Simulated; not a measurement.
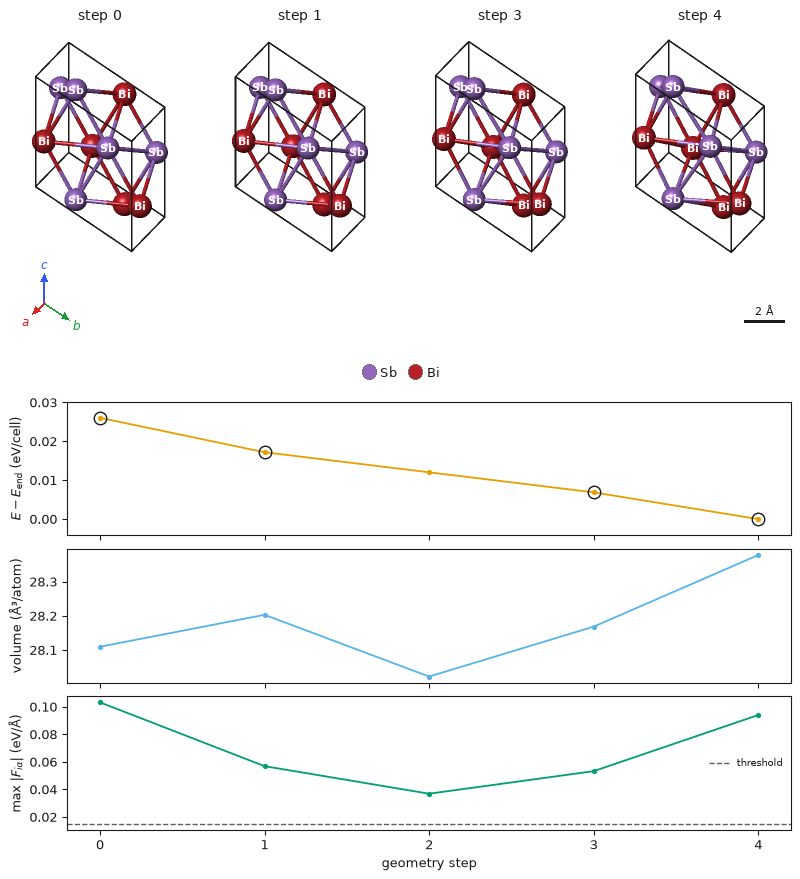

Frames of a relaxation of a crystal of BiSb (set up in Amm2), marked on the history of the run. Style: ball-and-stick. Shown: the cell of the calculation, slightly off an axis.

Case: 3 of 6 Sb sites taken by Bi, cell and atoms relaxed.

Method: DFT PBE+D3(BJ), scalar-relativistic, plane waves, PAW.

Input file:
```yaml
crystal:
  lattice:
    - [0.0, 0.0, -5.6251411883]
    - [-5.0956939317, -2.9420002632, 0.0]
    - [0.0, 5.8840005264, 0.0]
  atoms:
    - { symbol: Sb, position: [0.75, 0.6666666667, 0.6666666667] }
    - { symbol: Bi, position: [0.75, 1.0, 0.3333333333] }
    - { symbol: Sb, position: [0.75, 0.3333333333, 1.0] }
    - { symbol: Bi, position: [0.25, 0.3333333333, 0.3333333333] }
    - { symbol: Bi, position: [0.25, 0.6666666667, 0.0] }
    - { symbol: Sb, position: [0.25, 0.0, 0.6666666667] }
basis:
  ecutwfc: 420
kpoints:
  mp_grid: { grid: [6, 9, 9] }
hamiltonian:
  xc: pbe
  dispersion: d3bj
scf:
  occupations: { method: gaussian, width: 0.1 }
output:
  forces: true
  stress: true
  eigenvalues: true
relax:
  adjacent_minimum: "off"
  f_tol: 0.015
  max_steps: 60
  cell: { stress_tol: 0.15 }
```

Launched with:
```bash
dft run input.yaml --threads 1 --pin off --max-ram 2560MiB --backend cpu --events-out ev --progress --plain --runs-dir out
```

Question: What happens along the run?

Answer: The run was cut off at its time limit before it had confirmed the relaxation, so the last structure need not be the relaxed one. The largest moves relative to the cell, 0.16 Å, are those of Sb1 and Sb3. Sb1 goes roughly along [0 3 2]. By element the largest moves are Sb 0.16 Å, Bi 0.15 Å. The volume changes by +1.0 %, with a 5.625 → 5.597 Å (−0.5 %), b 5.884 → 5.891 Å (+0.1 %), c 5.884 → 6.000 Å (+2.0 %), α 120.0° → 120.6°. Among the contacts that change: Sb1–Sb3 3.397 → 3.085 Å, Sb1–Sb3 (another image) 3.397 → 3.597 Å, Bi4–Sb6 3.397 → 3.561 Å, Bi2–Sb3 3.397 → 3.529 Å. The space group stays Amm2 (No. 38). The energy falls by 26.1 meV per cell of the calculation in 4 geometry steps. The largest force component goes from 0.1 to 0.094 eV/Å. Pressure: 0.12 GPa at the start and 0.01 GPa at the end. From step 0 to 1: Bi atoms move most (0.03 Å), volume +0.3 %, energy −8.9 meV per cell of the calculation. From step 1 to 3: Bi2 moves most (0.08 Å), volume −0.1 %, energy −10.3 meV per cell of the calculation. From step 3 to 4: Sb atoms move most (0.08 Å), volume +0.7 %, energy −6.9 meV per cell of the calculation.

Timing: the PBE+D3(BJ) cell relaxation behind this (6 atoms in its input) was stopped at its time limit after 11 min of wall time on one thread of Intel Xeon Platinum 8259CL (Skylake/Cascade Lake), with a peak memory of 0.91 GiB. The host was shared, and the program was a development build.
